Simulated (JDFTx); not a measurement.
# TePb (Fm-3m) in JDFTx: reference runs

Reference runs on TePb: the cell as given.

All numbers are computed with JDFTx 1.7.0 (patched build); they aren't measurements. Logs are shortened: lines on timing, memory, paths and dates and some standing lists are left out, and cuts for length are marked. The log counts tension as positive stress, the text compression.

## 1. Starting point

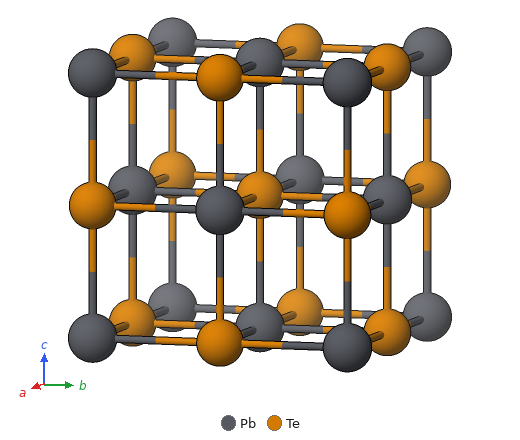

The structure, seen slightly off an axis (lead dark grey, tellurium orange).

## 2. Single point, PBEsol

The input, TePb.in:

```
lattice \
    0.0000000000     6.1057051087     6.1057051087 \
    6.1057051087     0.0000000000     6.1057051087 \
    6.1057051087     6.1057051087     0.0000000000
coords-type Lattice
ion Pb     0.0000000000     0.0000000000     0.0000000000 1
ion Te     0.5000000000     0.5000000000     0.5000000000 1

ion-species pseudo/Pb.upf
ion-species pseudo/Te.upf
elec-cutoff 40 320
elec-ex-corr gga-PBEsol
kpoint-folding 7 7 7
elec-smearing Fermi 0.0018374661
elec-n-bands 22
electronic-SCF nIterations 100 energyDiffThreshold 1e-09
electronic-minimize nIterations 30 energyDiffThreshold 1e-7
converge-empty-states yes
forces-output-coords Cartesian

dump-name run.$VAR
dump End Ecomponents EigStats BandEigs Kpoints Forces Stress
```

Potentials or basis: PseudoDojo-SR-PBEsol-0.4.1-standard with smoothed tails.

Command:

```sh
$ jdftx -c 1 -i TePb.in -o TePb.out
```

The program printed:

```text
*************** JDFTx 1.7.0 (patched build) ***************

Input parsed successfully to the following command list (including defaults):
[... the input with its defaults ...]

---------- Setting up symmetries ----------

Found 48 point-group symmetries of the bravais lattice
Found 48 space-group symmetries with basis
Applied RMS atom displacement 0 bohrs to make symmetries exact.

---------- Initializing the Grid ----------
R =
[            0      6.10571      6.10571  ]
[      6.10571            0      6.10571  ]
[      6.10571      6.10571            0  ]
unit cell volume = 455.237
G =
[  -0.514534   0.514534   0.514534  ]
[   0.514534  -0.514534   0.514534  ]
[   0.514534   0.514534  -0.514534  ]
Minimum fftbox size, Smin = [  72  72  72  ]
Chosen fftbox size, S = [  72  72  72  ]

---------- Initializing tighter grid for wavefunction operations ----------
R =
[            0      6.10571      6.10571  ]
[      6.10571            0      6.10571  ]
[      6.10571      6.10571            0  ]
unit cell volume = 455.237
G =
[  -0.514534   0.514534   0.514534  ]
[   0.514534  -0.514534   0.514534  ]
[   0.514534   0.514534  -0.514534  ]
Minimum fftbox size, Smin = [  52  52  52  ]
Chosen fftbox size, S = [  54  54  54  ]

---------- Exchange Correlation functional ----------
Initalized PBEsol GGA exchange.
Initalized PBEsol GGA correlation.

---------- Setting up pseudopotentials ----------
Width of ionic core gaussian charges (only for fluid interactions / plotting) set to 0

Reading pseudopotential file 'pseudo/Pb.upf':
  'Pb' pseudopotential, 'PBESOL' functional
  Generated using ONCVPSP code by D. R. Hamann
  14 valence electrons, 3 orbitals, 6 projectors, 1001 radial grid points, with lMax = 2
    5D    l: 2   occupation: 10.0   eigenvalue: -0.777665
    6S    l: 0   occupation:  2.0   eigenvalue: -0.444510
    6P    l: 1   occupation:  2.0   eigenvalue: -0.129233
  Core radius for overlap checks: 2.30 bohrs.

Reading pseudopotential file 'pseudo/Te.upf':
  'Te' pseudopotential, 'PBESOL' functional
  Generated using ONCVPSP code by D. R. Hamann
  16 valence electrons, 3 orbitals, 6 projectors, 1001 radial grid points, with lMax = 2
    4D    l: 2   occupation: 10.0   eigenvalue: -1.528329
    5S    l: 0   occupation:  2.0   eigenvalue: -0.556831
    5P    l: 1   occupation:  4.0   eigenvalue: -0.219319
  Core radius for overlap checks: 2.04 bohrs.

Initialized 2 species with 2 total atoms.

Folded 1 k-points by 7x7x7 to 343 k-points.

---------- Setting up k-points, bands, fillings ----------
Reduced to 20 k-points under symmetry.
Computing the number of bands and number of electrons
Calculating initial fillings.
nElectrons:  30.000000   nBands: 22   nStates: 20

----- Setting up reduced wavefunction bases (one per k-point) -----
average nbasis = 5499.490 , ideal nbasis = 5500.744

---------- Setting up ewald sum ----------
Optimum gaussian width for ewald sums = 2.773106 bohr.
Real space sum over 1331 unit cells with max indices [  5  5  5  ]
Reciprocal space sum over 2197 terms with max indices [  6  6  6  ]

---------- Allocating electronic variables ----------
Initializing wave functions:  linear combination of atomic orbitals
Note: number of bands (22) exceeds available atomic orbitals (18)
Pb pseudo-atom occupations:   s ( 2 )  p ( 2 )  d ( 10 )
Te pseudo-atom occupations:   s ( 2 )  p ( 4 )  d ( 10 )
	FillingsUpdate:  mu: +0.359218056  nElectrons: 30.000000
LCAOMinimize: Iter:   0  F: -153.7045260106104365  |grad|_K:  1.737e-03  alpha:  1.000e+00
	FillingsUpdate:  mu: +0.354783780  nElectrons: 30.000000
LCAOMinimize: Iter:   1  F: -153.7117144458566713  |grad|_K:  1.717e-04  alpha:  4.257e-01  linmin: -2.191e-01  cgtest:  9.329e-01
LCAOMinimize: Encountered beta<0, resetting CG.
[... 4 lines of inner loops ...]
LCAOMinimize: Encountered beta<0, resetting CG.
	FillingsUpdate:  mu: +0.354359276  nElectrons: 30.000000
LCAOMinimize: Iter:   4  F: -153.7117796765149365  |grad|_K:  5.666e-08  alpha:  4.511e-01  linmin:  2.108e-04  cgtest: -5.224e-04
LCAOMinimize: Converged (|Delta F|<1.000000e-06 for 2 iters).

-------- Electronic minimization -----------
Will mix electronic density at each iteration.
	FillingsUpdate:  mu: +0.354359276  nElectrons: 30.000000
	FillingsUpdate:  mu: +0.340915818  nElectrons: 30.000000
SCF: Cycle:  0   F: -153.738596184712634   dF: -2.682e-02   |Residual|: 2.363e-02   |deigs|: 1.048e-01
	FillingsUpdate:  mu: +0.339877748  nElectrons: 30.000000
SCF: Cycle:  1   F: -153.739545529086996   dF: -9.493e-04   |Residual|: 1.100e-02   |deigs|: 7.405e-03
	FillingsUpdate:  mu: +0.339436896  nElectrons: 30.000000
SCF: Cycle:  2   F: -153.739633543853216   dF: -8.801e-05   |Residual|: 3.190e-03   |deigs|: 3.041e-03
	FillingsUpdate:  mu: +0.339600943  nElectrons: 30.000000
SCF: Cycle:  3   F: -153.739637732553348   dF: -4.189e-06   |Residual|: 5.976e-04   |deigs|: 4.466e-04
	FillingsUpdate:  mu: +0.339627429  nElectrons: 30.000000
SCF: Cycle:  4   F: -153.739638222653610   dF: -4.901e-07   |Residual|: 2.052e-04   |deigs|: 1.049e-04
	FillingsUpdate:  mu: +0.339664077  nElectrons: 30.000000
SCF: Cycle:  5   F: -153.739638390590756   dF: -1.679e-07   |Residual|: 7.321e-05   |deigs|: 9.826e-05
	FillingsUpdate:  mu: +0.339669436  nElectrons: 30.000000
SCF: Cycle:  6   F: -153.739638410885078   dF: -2.029e-08   |Residual|: 2.309e-05   |deigs|: 2.796e-05
	FillingsUpdate:  mu: +0.339671233  nElectrons: 30.000000
SCF: Cycle:  7   F: -153.739638419799121   dF: -8.914e-09   |Residual|: 4.908e-06   |deigs|: 3.811e-05
	FillingsUpdate:  mu: +0.339671142  nElectrons: 30.000000
SCF: Cycle:  8   F: -153.739638420881903   dF: -1.083e-09   |Residual|: 2.813e-06   |deigs|: 1.843e-05
	FillingsUpdate:  mu: +0.339671276  nElectrons: 30.000000
SCF: Cycle:  9   F: -153.739638421476599   dF: -5.947e-10   |Residual|: 1.130e-06   |deigs|: 5.465e-05
	FillingsUpdate:  mu: +0.339671238  nElectrons: 30.000000
SCF: Cycle: 10   F: -153.739638421568770   dF: -9.217e-11   |Residual|: 4.078e-07   |deigs|: 4.375e-05
SCF: Converged (|Delta E|<1.000000e-09 for 2 iters).

Setting wave functions to eigenvectors of Hamiltonian
Converging empty states (this may take a while): |deigs|: 5.022e-04

# Stress tensor in Cartesian coordinates [Eh/a0^3]:
[  1.31716e-05            0            0  ]
[            0  1.31716e-05            0  ]
[            0            0  1.31716e-05  ]

# Ionic positions in lattice coordinates:
ion Pb   0.000000000000000   0.000000000000000   0.000000000000000 1
ion Te   0.500000000000000   0.500000000000000   0.500000000000000 1

# Forces in Cartesian coordinates:
force Pb  -0.000000000000000   0.000000000000000  -0.000000000000000 1
force Te   0.000000000000000  -0.000000000000000   0.000000000000000 1

# Energy components:
   Eewald =     -104.8428455160139947
       EH =       40.8721922434929255
     Eloc =     -114.2442103492267904
      Enl =      -43.9424286095157370
      Exc =      -44.1887328729311548
 Exc_core =       21.2361433183461692
       KE =       91.3702435113466720
-------------------------------------
     Etot =     -153.7396382745018855
       TS =        0.0000001470668904
-------------------------------------
        F =     -153.7396384215687704

IonicMinimize: Iter:   0  F: -153.739638421568770  |grad|_K:       -nan
IonicMinimize: None of the convergence criteria satisfied after 0 iterations.

#--- Lowdin population analysis ---
# oxidation-state Pb +0.169
# oxidation-state Te -0.127

Dumping 'run.eigStats' ...
	eMin: -1.002262 at state 14 ( [ +0.000000 +0.428571 +0.428571 ] spin 0 )
	HOMO: +0.321714 at state 3 ( [ +0.000000 +0.000000 +0.428571 ] spin 0 )
	mu  : +0.339671
	LUMO: +0.357048 at state 3 ( [ +0.000000 +0.000000 +0.428571 ] spin 0 )
	eMax: +0.751344 at state 14 ( [ +0.000000 +0.428571 +0.428571 ] spin 0 )
	HOMO-LUMO gap: +0.035334
	Optical gap  : +0.035334 at state 3 ( [ +0.000000 +0.000000 +0.428571 ] spin 0 )
Done!
[note: mu as printed may lie anywhere between the filled and the empty levels]
```

Run time: 2.2 min. Hardware: 1 thread of Intel Xeon Platinum 8259CL at 2.50GHz (Skylake/Cascade Lake), shared host; peak memory 0.21 GiB.

What came out:

* Free energy: -4183.4687 eV
* Pressure: -0.4 GPa
* Loewdin charges: Pb +0.17; Te -0.13 e

Caveat: this odd mesh misses L, where the gap lies, so gap, dielectric constants and Born charges aren't listed.
